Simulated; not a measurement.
# Fermi surface of SnPt in space group P6_3/mmc

```
Sn Pt
1.0
     4.10140    0.00000    0.00000
    -2.05070    3.55192    0.00000
     0.00000    0.00000    5.44050
Sn Pt
2 2
Direct
  0.33333 0.66667 0.25000
  0.66667 0.33333 0.75000
  0.00000 0.00000 0.00000
  0.00000 0.00000 0.50000
```

All numbers here come from an electronic-structure code, DFT PBEsol, scalar-relativistic, plane waves, PAW; levels and slopes on a dense k mesh at the converged density. No spin polarisation. Mesh 30×30×20, interpolated with the band slopes. Unrelaxed database geometry.

### 1. The sheets

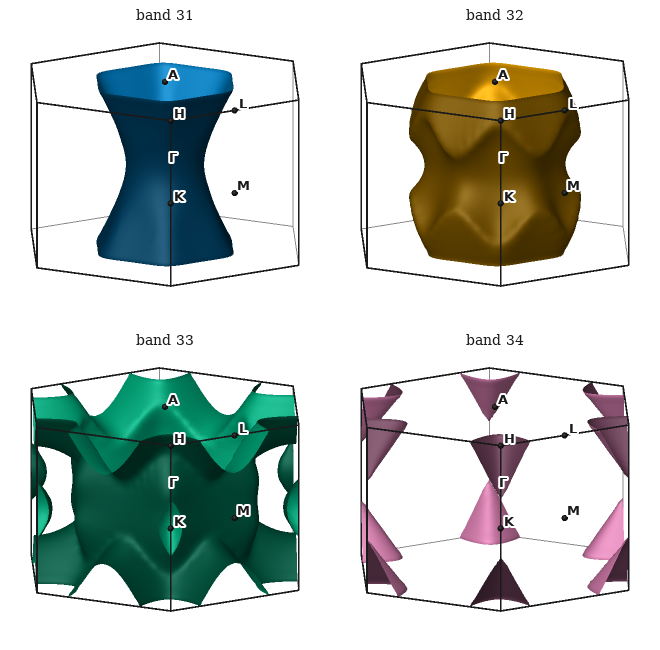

Fermi surface of this crystal. Each panel holds one band. The brighter face of a sheet looks towards empty states.

Question: Describe the Fermi surface sheet by sheet.

Answer: Four bands cross the Fermi level; this is a three-dimensional metal.

Band 31: one open hole tube parallel to Γ–A.
Band 32: one open hole tube parallel to Γ–A.
Band 33: two hole pockets centred at K (each 0.22 % of the zone) and a multiply connected open sheet, with filled and empty regions both running through the repeated zones in all directions (the band is filled at H and M and empty at Γ, A, K and L).
Band 34: two electron pockets centred at H (each 1.8 % of the zone).
A pocket cut by a face of the zone is counted once with the part on the opposite face.

Question: What does the calculation give for N(E_F) and the Drude plasma frequency?

Answer: The density of states at the Fermi level is 1.4 states/eV per primitive cell. The intraband plasma frequencies along the cartesian axes x, y and z of the cell as given are 7.8, 7.8 and 5.4 eV.

### 2. Weight on the atoms

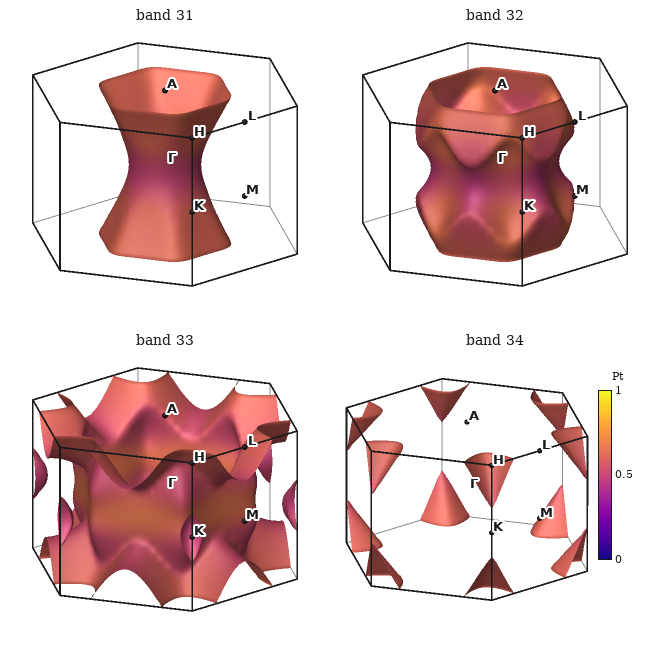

Fermi surface of this crystal, coloured by the weight of the states on Pt (Voronoi cells).

Question: On which elements do the states at the Fermi level lie?

Answer: Band 31: Pt (61 %) and Sn (39 %). Band 32: Pt (59 %) and Sn (41 %). Band 33: Pt (59 %) and Sn (41 %). Band 34: Pt (61 %) and Sn (39 %).

### 3. Cuts and bands

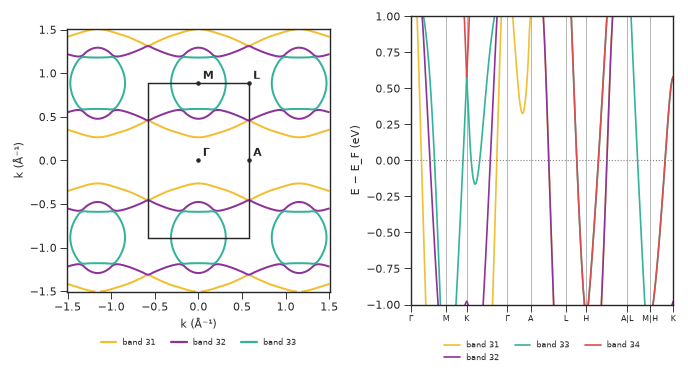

This crystal: cut through the Fermi surface in the plane through Γ, A and M, and the bands that cross the Fermi level.

Question: Give each band's level at the labelled points, in eV from the Fermi level.

Answer:
| band | Γ | A | K | H | M | L |
| --- | --- | --- | --- | --- | --- | --- |
| band 31 | above | above | below | below | below | below |
| band 32 | above | above | −0.98 | below | below | below |
| band 33 | above | above | +0.58 | below | below | above |
| band 34 | above | above | +0.58 | below | above | above |

Negative values are filled states; "above" and "below" lie outside the plotted window.

Spin-orbit coupling is left out; with Sn and Pt it can split, shift or remove sheets. Necks and pockets thinner than about two mesh steps aren't resolved, so separate pockets may in truth be joined.

The run (self-consistency and the dense mesh) took 3 min on 1 thread of Arm Neoverse V1, with other jobs on the host, peak memory 1.4 GiB.
